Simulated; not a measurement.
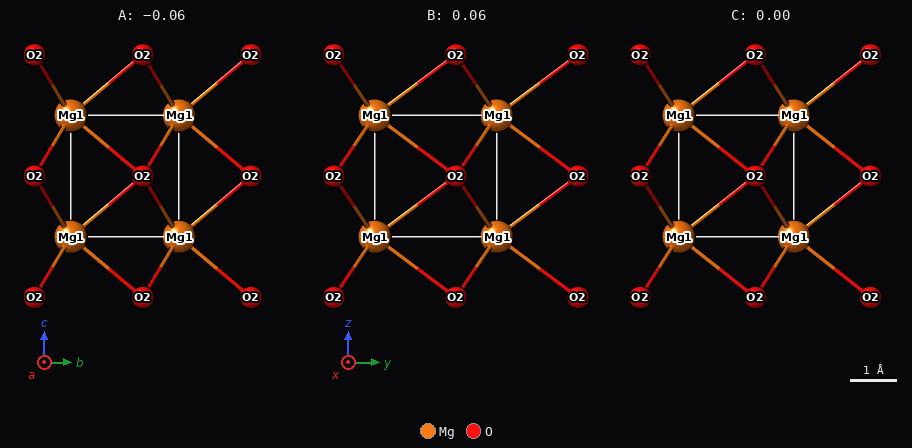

A scan of crystalline MgO (P-6m2): the cell is strained along y alone, with the atoms kept at their fractional coordinates. x, y and z are the Cartesian axes of the input. Style: ball-and-stick. Shown: the cell of the calculation, along the a axis.

Theory: DFT PBE, scalar-relativistic, plane waves, PAW. Settings: plane-wave cutoff 420 eV; k-point mesh 12 × 12 × 8; occupations gaussian; smearing width 0.05 eV; no spin polarisation. Energies (free energies at the smearing named) are counted from the relaxed crystal.

> Rank the frames from lowest to highest energy.

Lowest first: C (the strain 0.00, 0.0 meV/atom), B (the strain 0.06, 33.0 meV/atom), A (the strain −0.06, 39.6 meV/atom). Over the whole scan: of the computed points the lowest is at the strain 0.00, 0.0 meV/atom. At the ends of the scan the energy is 39.6 meV/atom (−0.06) and 33.0 meV/atom (0.06). The curvature at zero strain, (1/V) d²E/dε², is about 320 GPa; it is C₂₂ with clamped ions. The distortion takes the space group from P-6m2 to Amm2. At the strain −0.06 the cell of the drawing goes b 2.938 → 2.807 Å, γ 120.0° → 121.6°.

Cost: 10 of the runs behind this (PBE single point; inputs of 2 atoms) took 1 to 3.4 s of wall time each (median 2.3 s), on one thread of Intel Xeon 6975P-C (Granite Rapids). Launch command: `dft run input.yaml --threads 1 --pin off --max-ram 2560MiB --backend cpu --events-out ev --progress --plain --runs-dir out`. The hosts were shared with other jobs. The program was a development build.
